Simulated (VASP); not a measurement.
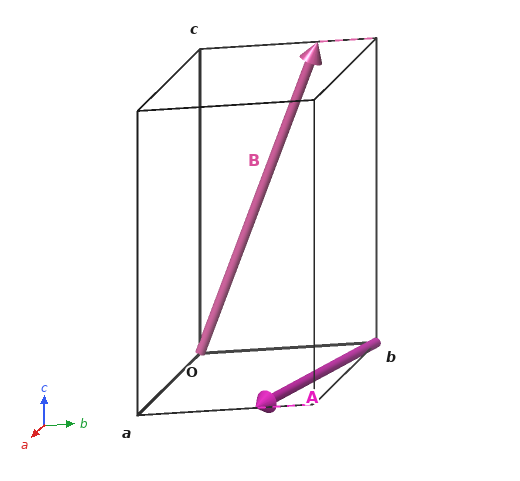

For VSe2, an entry of the Crystallography Open Database, as set up for an electronic-structure calculation: each arrow starts at a corner of the unit cell and ends on its surface; where a tip isn't a corner, dashed lines run from it parallel to the axes. Symmetry computed with spglib at a tolerance of 0.002 Å; standard conventional cell.

a = 3.355 Å, b = 3.355 Å, c = 6.134 Å, α = 90.00°, β = 90.00°, γ = 120.00°.

Q: Which lattice directions are drawn?

A: Arrow A runs from (0, 1, 0) to (1, 2/3, 0), so [3 −1 0], in four indices [7 −5 −2 0]; Arrow B runs from (0, 0, 0) to (0, 2/3, 1), so [0 2 3], in four indices [−2 4 −2 9].

Q: How long is the vector ua + vb + wc in each case, and what angles do the directions make?

A: A 12.097 Å; B 19.587 Å. A–B: 103.7°.

Q: In No. 164, P-3m1, how many directions are equivalent to A (Laue class -3m, both senses counted)?

A: 12.

Time and hardware: the PBE single point behind this (3 atoms in its input) needed 98 s on one MPI rank of AMD EPYC 9R45 (Zen 5). Launch command: `mpirun -np 1 vasp_std > vasp.out`. The host was shared, so the time is rough.
